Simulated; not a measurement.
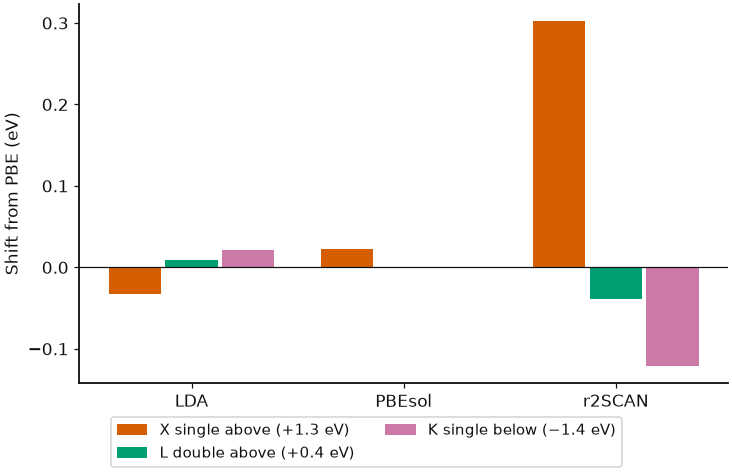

Levels near the Fermi level of fluorite-type AuAl2, space group Fm-3m (No. 225), 3 atoms in the primitive cell (cubic a = 6.000 Å), a metal, by four methods on one cell, as shifts from PBE. Each level is counted from the Fermi level of its run and named by k point, degeneracy (spin aside) and side; the legend gives its PBE energy.

Q: Which method departs most from PBE, and how?

A: r2SCAN: it moves X single above by +0.30 eV, L double above by −0.04 eV and K single below by −0.12 eV. At these levels the other methods stay within 0.03 eV of PBE.

| method | X single above (eV) | L double above (eV) | K single below (eV) |
| --- | --- | --- | --- |
| LDA | 1.24 | 0.36 | −1.35 |
| PBE | 1.27 | 0.35 | −1.37 |
| PBEsol | 1.29 | 0.35 | −1.37 |
| r2SCAN | 1.57 | 0.31 | −1.49 |

Settings. LDA: all-electron LAPW, 8×8×8 k mesh, Fermi-Dirac smearing of 0.05 eV. PBE: all-electron LAPW, 8×8×8 k mesh, Fermi-Dirac smearing of 0.05 eV. PBEsol: all-electron LAPW, 8×8×8 k mesh, Fermi-Dirac smearing of 0.05 eV. r2SCAN: all-electron LAPW, 8×8×8 k mesh, Fermi-Dirac smearing of 0.05 eV. No run carries moments or holds spin-orbit coupling.

Spin-orbit coupling is left out, which matters for Au. The Fermi levels are those of this mesh and smearing.

Wall times with 3 atoms in the input: PBE band structure, 9.2 s; PBEsol single point, 17 s; r2SCAN single point, 19 s; LDA single point, 19 s. They ran on 2 threads of AMD EPYC 7571 or Arm Neoverse V2. Each time covers all that its run computed. The hosts were shared, so the times are rough. The program was a development build.
